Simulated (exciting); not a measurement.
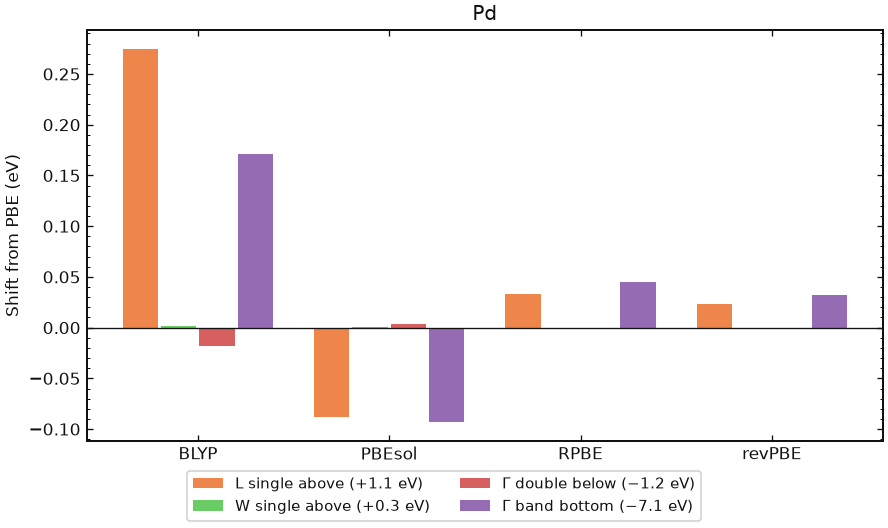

Levels near the Fermi level of fcc Pd, space group Fm-3m, 1 atom in the primitive cell (cubic a = 3.893 Å), a metal, by five methods on one cell, as shifts from PBE. Each level is counted from the Fermi level of its run and named by k point, degeneracy (spin aside) and side; the legend gives its PBE energy; the band bottom is the lowest valence level above the core-like shells.

**Which method departs most from PBE, and how?**

BLYP: it moves L single above by +0.27 eV, W single above by 0.00 eV, Γ double below by −0.02 eV and Γ band bottom by +0.17 eV. At these levels the other methods stay within 0.09 eV of PBE.

**How does the occupied bandwidth compare?**

The Fermi level lies 6.94 eV (BLYP), 7.11 eV (PBE), 7.20 eV (PBEsol), 7.06 eV (RPBE) and 7.08 eV (revPBE) above the band bottom.

| method | L single above (eV) | W single above (eV) | Γ double below (eV) | Γ band bottom (eV) |
| --- | --- | --- | --- | --- |
| BLYP | 1.33 | 0.31 | −1.23 | −6.94 |
| PBE | 1.05 | 0.31 | −1.21 | −7.11 |
| PBEsol | 0.97 | 0.31 | −1.21 | −7.20 |
| RPBE | 1.09 | 0.31 | −1.21 | −7.06 |
| revPBE | 1.08 | 0.31 | −1.21 | −7.08 |

Settings. BLYP: all-electron LAPW+lo, shipped species files, valence relativity iora*, 12×12×12 k mesh, Fermi-Dirac smearing of 0.05 eV (exciting sodium). PBE: all-electron LAPW+lo, shipped species files, valence relativity iora*, 12×12×12 k mesh, Fermi-Dirac smearing of 0.05 eV (exciting sodium). PBEsol: all-electron LAPW+lo, shipped species files, valence relativity iora*, 12×12×12 k mesh, Fermi-Dirac smearing of 0.05 eV (exciting). RPBE: all-electron LAPW+lo, shipped species files, valence relativity iora*, 12×12×12 k mesh, Fermi-Dirac smearing of 0.05 eV (exciting sodium). revPBE: all-electron LAPW+lo, shipped species files, valence relativity iora*, 12×12×12 k mesh, Fermi-Dirac smearing of 0.05 eV (exciting sodium). No run carries moments or holds spin-orbit coupling.

With so many states at the Fermi level a magnetic or distorted state may lie lower. The Fermi levels are those of this mesh and smearing.

Wall time of the runs: PBE single point, 19 s; BLYP band structure, 30 s; PBEsol band structure, 31 s; RPBE band structure, 33 s; revPBE band structure, 34 s. They ran on one thread of Arm Neoverse V2. Launch command: `OMP_NUM_THREADS=1 exciting_smp`. The times give a sense of scale, and aren't a controlled comparison. The hosts were shared, so the times are rough.
